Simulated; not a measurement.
**Run report: TiSe₂, single-point calculation**

TiSe₂ (P-3m1, 3 atoms in the cell), computed with DFT, PBE, plane waves, PAW, no spin polarisation.

The structure derives from an entry of the Crystallography Open Database. The geometry comes from this level: r2scan-rvv10. It belongs to a series of runs on one base structure; here: scf.occupations = cold 0.2. Figures and captions count atoms from 1; the log counts them from 0 in places.

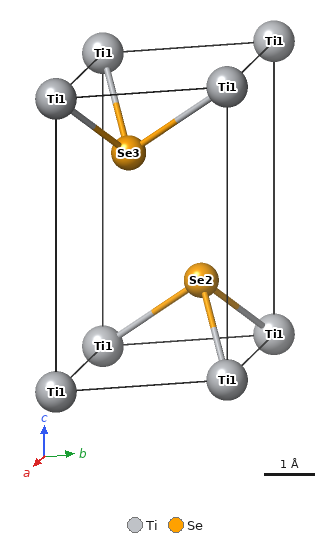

*The structure as given in the input (ball-and-stick view of the cell of the calculation, seen slightly off an axis; atoms are numbered from 1 in the order of the input). An atom can appear more than once, as a periodic image.*

Near neighbours in the periodic cell (some may lie outside the picture): Ti has 6 Se at 2.55 Å; Se has 3 Ti at 2.55 Å.

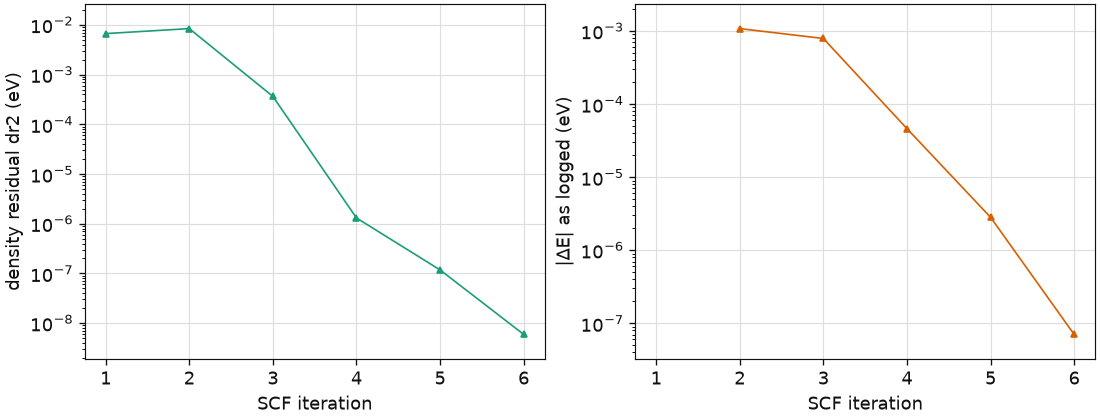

*Convergence of the self-consistent field: density residual dr2 and size of the energy change against the SCF iteration.*

The residual falls almost steadily, with no more than small rises.

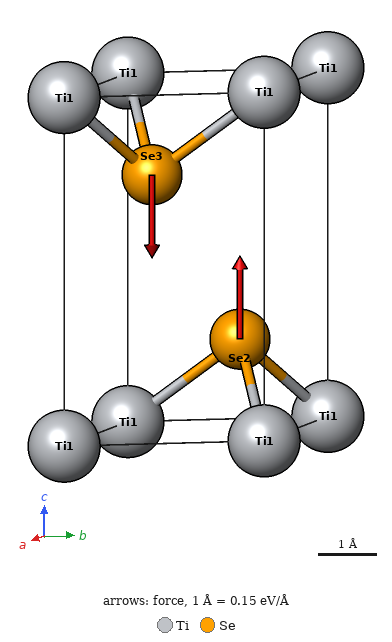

*Forces on the atoms as red arrows (ball-and-stick view of the cell of the calculation, seen slightly off an axis; atoms are numbered from 1 in the order of the input).*

The largest act on Se2, Se3 (0.22 eV/Å). The geometry is not a stationary point of this energy.

The input that produced these results follows, with the program's output.

Input:
```yaml
crystal:
  lattice:
    - [3.5420252536, 0.0, 0.0]
    - [-1.7710126268, 3.0674838505, 0.0]
    - [0.0, 0.0, 6.0915083701]
  atoms:
    - { symbol: Ti, position: [0.0, 0.0, 0.0] }
    - { symbol: Se, position: [0.3333333333, 0.6666666667, 0.2498691936] }
    - { symbol: Se, position: [0.6666666667, 0.3333333333, 0.7501308064] }
kpoints:
  mp_grid: { grid: [6, 6, 4] }
hamiltonian:
  xc: pbe
scf:
  occupations: { method: cold, width: 0.2 }
  n_extra_bands: 4
output:
  forces: true
  stress: true
  eigenvalues: true
```

Command:
```bash
dft run input.yaml --threads 4 --pin off --max-ram 3686MiB --backend cpu --events-out ev --progress --plain --runs-dir out
```

Log:
```
scf.n_extra_bands = 4 over 22 filled bands (N_el = 44.0): the run solves 26 bands
Engine: dft, aarch64-unknown-linux-gnu
Pseudopotentials: kind: paw
Pseudopotential: Ti, paw, valence charge 12, recommended cutoff 420 eV (normal), Ti.paw
Pseudopotential: Se, paw, valence charge 16, recommended cutoff 420 eV (normal), Se.paw
Functional definition: PBE
  parameter kappa = 0.804
  parameter beta = 0.06672455060314922
  exchange = pbe_x(kappa = kappa, mu = beta*pi^2/3)
  correlation = pbe_c(beta = beta)
Crystal: 3 atoms, lattice volume = 66.185 Å³
Basis set: ecut = 420 eV, 1287 PW (Γ), exchange–correlation on 48×48×90 points (8 copies of the dense FFT grid, shifted against one another)
Bands: 26, of which v1, the nominal top of the filled ones, is band 22 counted from 1 (21 counted from 0)
Symmetry: 12 space group operations
Space group: P-3m1 (ITA 164), of the structure as read, at distance tolerance 4.0e-5 Å
k-points: 24 of 144
Non-local potential: Ti, projectors of the file, l = 0: 3, l = 1: 2, l = 2: 3, l = 3: 1
Non-local potential: Se, projectors of the file, l = 0: 2, l = 1: 2, l = 2: 3, l = 3: 1
PAW form: soft (Blöchl's): semilocal exchange-correlation on the pseudo side does not see the compensation charge
PAW one-centre angular grid: Ti, 590 points (default); XC on 64 Gauss nodes
PAW one-centre angular grid: Se, 590 points (default); XC on 64 Gauss nodes
Initial density: superposition of atomic densities (neutral atoms: chi_scale 0, normalization atom), corrected by the library's trained network
Initial wavefunctions: pseudopotential atomic-orbital guess
Functional: x = pbe(κ = 0.804, μ = 0.2195149727645171), c = pbe(β = 0.06672455060314922)
SCF iter   1: F=—  HF=-13441.168231 eV  |F-HF|=—  |Δ(HF+E_count)|=         —  Δρ=2.34e-3  dr2=6.70e-3  ethr=1.77e-3  ⟨swp⟩=5.0  Hψ=2319  notcnv=0
preconditioner: auto → LDOS  [insulator: Δε(μ)=0.163 eV  Ē_g=6.821 eV  σ=0.200 eV  W_gap=0.56  n_scr=22 (ndim 8)  ℏωp=18.3 eV  f_vac=0.045  D(μ)=1.14/eV (n_scr^D=2)  ε∞_Penn≈8.2  β→1.0]
SCF iter   2: F=—  HF=-13441.169308 eV  |F-HF|=—  |Δ(HF+E_count)|=   1.08e-3  S|Δr|=    0.00e0  Δρ=2.45e-3  dr2=8.44e-3  ethr=1.52e-5  ⟨swp⟩=2.0  Hψ=923  notcnv=0
SCF iter   3: F=—  HF=-13441.168518 eV  |F-HF|=—  |Δ(HF+E_count)|=   7.91e-4  S|Δr|=    0.00e0  Δρ=5.49e-4  dr2=3.65e-4  ethr=1.52e-5  ⟨swp⟩=2.0  Hψ=713  notcnv=0
SCF iter   4: F=—  HF=-13441.168471 eV  |F-HF|=—  |Δ(HF+E_count)|=   4.62e-5  S|Δr|=    0.00e0  Δρ=3.99e-5  dr2=1.31e-6  ethr=8.30e-7  ⟨swp⟩=2.0  Hψ=676  notcnv=0
SCF iter   5: F=—  HF=-13441.168474 eV  |F-HF|=—  |Δ(HF+E_count)|=   2.83e-6  S|Δr|=    0.00e0  Δρ=1.15e-5  dr2=1.18e-7  ethr=2.27e-10  ⟨swp⟩=5.8  Hψ=2849  notcnv=0
SCF iter   6: F=-13441.168474 eV  HF=-13441.168474 eV  |F-HF|=2.09e-10  |Δ(HF+E_count)|=   7.06e-8  S|Δr|=    0.00e0  Δρ=2.78e-6  dr2=5.96e-9  ethr=2.27e-10  ⟨swp⟩=4.0  Hψ=2237  notcnv=0
SCF 1 converged in 6 iterations: F = -13441.168474 eV  dr2 = 5.96e-9
  greatest PAW one-centre occupation: 1.000 electrons in one spin orbital (limit 2), on the Se atom at site 2 (counted from 0), in its partial waves of l = 2
SCF converged after 6 iterations
Stability not checked: this state was not tested for a lower state beside it, because cold or Methfessel-Paxton smearing, or corrected tetrahedra, fill the levels in a way that the test cannot read (fill_not_monotonic; see scf.lower_state_search)
Free energy (F): -13441.168474 eV
Harris-Foulkes:  -13441.168474 eV  (|F-HF|=2.09e-10)
Internal energy: -13441.159367 eV  (E = F + TS)
E sigma→0 (E₀):  -13441.165438 eV
Entropy (-TS):   -0.009107 eV (-3.036 meV/atom)
Fermi energy:    9.408652 eV
Step filling:    the computed levels leave a gap of 0.0153 eV = 0.1 smearing widths at the electron count; against every level under it full and every level over it empty, smearing changes F+E_penalty+E_count by -5.148 meV and its σ→0 estimate by -2.113 meV
--- Per-component energies (eV) ---
  E_band       = -934.114791
  E_kinetic    = 509.570222
  E_local      = -5906.356555  (includes V_loc(G=0)·N_el)
  E_nonlocal   = -1185.107714
  E_hartree    = 2849.185881
  E_xc         = -306.995189
  E_vxc        = -319.767075  (∫ρ·V_xc dr)
  E_paw        = -4868.933110  (= ΣΔE_a)
  E_vpaw       = 269.174179  (= ΣTr[D̂ρ^β])
  E_aug_tail   = -0.001095  (compensation charges beyond the density's cutoff)
  E_ewald      = -4532.521807
  E_smearing   = -0.009107  (= −TS)
  E_closure    = -0.000000  (closes the sum)
  Σ components = -13441.168474   (vs F -13441.168474, Δ=0.00e0)
--- Forces (eV/Å), atoms counted from 1 ---
  atom   1  Ti     0.00000000     0.00000000     0.00000000
  atom   2  Se     0.00000000    -0.00000000     0.22113938
  atom   3  Se     0.00000000     0.00000000    -0.22113938
  max |Σ_I F_I| component: 5.78e-19 eV/Å
--- Stress (GPa, compression-positive) ---
        0.849148       0.000000      -0.000000
        0.000000       0.849148       0.000000
       -0.000000       0.000000       2.948980
  P = ⅓ Tr σ = 1.5491 GPa (15.491 kbar)
--- Band table (eV; the first three rows and the last of 24) ---
  k-point 0: bands = ["-48.2090", "-37.9042", "-37.9042", "-37.9039", "-37.9039", "-37.8896", "-37.8896", "-37.8889", "-37.8889", "-37.8812", "-37.8808", "-24.4436", "-24.4268", "-24.4268", "-4.5310", "-3.1665", "4.1372", "7.0372", "7.0372", "9.4485", "9.8237", "9.8237", "9.8310", "9.8310", "10.0558", "12.7577"]
  k-point 1: bands = ["-48.2090", "-37.9043", "-37.9043", "-37.9039", "-37.9039", "-37.8895", "-37.8895", "-37.8890", "-37.8890", "-37.8812", "-37.8808", "-24.4436", "-24.4268", "-24.4268", "-4.4063", "-3.3686", "4.6573", "7.0586", "7.0586", "8.1952", "9.7320", "9.7320", "9.8273", "9.8273", "10.4760", "12.8917"]
  k-point 2: bands = ["-48.2090", "-37.9043", "-37.9043", "-37.9039", "-37.9039", "-37.8894", "-37.8894", "-37.8891", "-37.8891", "-37.8810", "-37.8810", "-24.4436", "-24.4268", "-24.4268", "-4.2118", "-3.6365", "5.5488", "6.9262", "7.0807", "7.0807", "9.6480", "9.6480", "9.8198", "9.8198", "10.5987", "13.0246"]
  k-point 23: bands = ["-48.2012", "-37.9035", "-37.9030", "-37.9030", "-37.9025", "-37.8897", "-37.8897", "-37.8895", "-37.8891", "-37.8800", "-37.8800", "-24.4876", "-24.4876", "-24.4209", "-2.8129", "-2.8129", "5.1530", "5.1530", "5.5436", "6.3414", "7.2889", "7.2889", "10.4671", "10.6677", "10.6677", "12.7379"]
```

Results in brief:

```json
{"quantity": "outcome", "value": "converged"}
{"quantity": "space group (tolerance 0.01 Å)", "value": "P-3m1 (164)"}
{"quantity": "electrons treated", "value": "44"}
{"quantity": "free energy", "value": "−13441.1685 eV"}
{"quantity": "Fermi energy", "value": "9.409 eV"}
{"quantity": "band gap", "value": "none (metallic)"}
{"quantity": "pressure", "value": "1.55 GPa"}
{"quantity": "largest force (length of the vector)", "value": "0.221 eV/Å"}
{"quantity": "hardware", "value": "4 threads of Arm Neoverse N1, 112 GiB of memory available, shared host"}
{"quantity": "wall time", "value": "1.2 s (CPU time 4.1 s)"}
{"quantity": "peak memory", "value": "0.37 GiB"}
```

Notes:

Settings chosen away from the usual ones: scf.occupations = cold 0.2.
